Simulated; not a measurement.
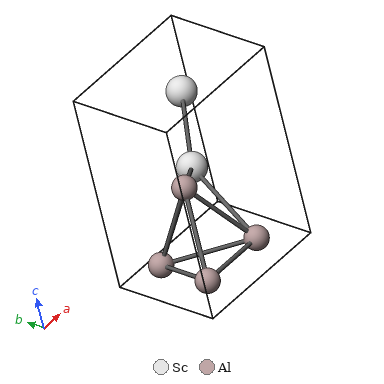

System: ScAl₂, space group Fd-3m (No. 227). The picture shows the cell.

The given structure:
```
CELL_PARAMETERS angstrom
0.00000 3.77765 3.77765
3.77765 0.00000 3.77765
3.77765 3.77765 0.00000
ATOMIC_POSITIONS crystal
Sc 0.50000 0.50000 0.50000
Sc 0.75000 0.75000 0.75000
Al 0.12500 0.12500 0.12500
Al 0.62500 0.12500 0.12500
Al 0.12500 0.62500 0.12500
Al 0.12500 0.12500 0.62500
```

How it was computed, with an electronic-structure code: one atom of a crystal moved along a line, all else fixed, by plane-wave density functional theory with PAW datasets, free energies less that of the undisturbed cell, pressure positive in compression; scalar-relativistic. Level: r2SCAN, no spin polarisation.

- wave cutoff: 500 eV
- k mesh: 12×12×12
- occupations: Gaussian
- smearing width: 0.15 eV
- k shift: (0, 0, 0) (mesh steps)
- start: relaxed
- moved atom: 3
- direction: (0.9045, −0.3015, −0.3015) (Cartesian unit vector)

What does the calculation give for the energy change, force along the direction (sum over moved atoms) and pressure against displacement? The displacement takes the values −0.60, −0.30, 0.00, 0.45 Å.

The energy rises on both sides of the starting structure, which is therefore the lowest of these points. The energy change is 1.02 eV/cell at displacement −0.60 Å and 0.56 eV/cell at 0.45 Å; the lowest computed point is at displacement 0.00 Å (0.00 eV/cell). The force along the direction (sum over moved atoms) falls from 3.61 eV/Å at displacement −0.60 Å to −2.56 eV/Å at 0.45 Å, and changes sign near 0.00 Å. The pressure goes from 3.566 GPa at displacement −0.60 Å to 2.047 GPa at 0.45 Å, not monotonically, with a low of 0.055 GPa at 0.00 Å.

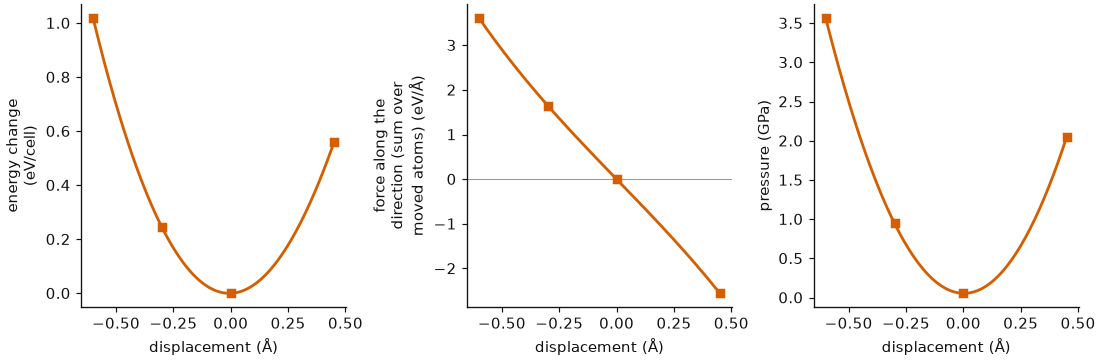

Cost: 4 of the runs behind this (r2SCAN single point; inputs of 6 atoms) took 12 to 77 s of wall time each, on 1 to 2 threads of AMD EPYC 9R45 (Zen 5) or Arm Neoverse V2. Launch command of the longest: `dft run input.yaml --threads 1 --pin off --max-ram 2560MiB --backend cpu --events-out ev --progress --plain --runs-dir out`. The hosts were shared, so the times are rough. The program was a development build.
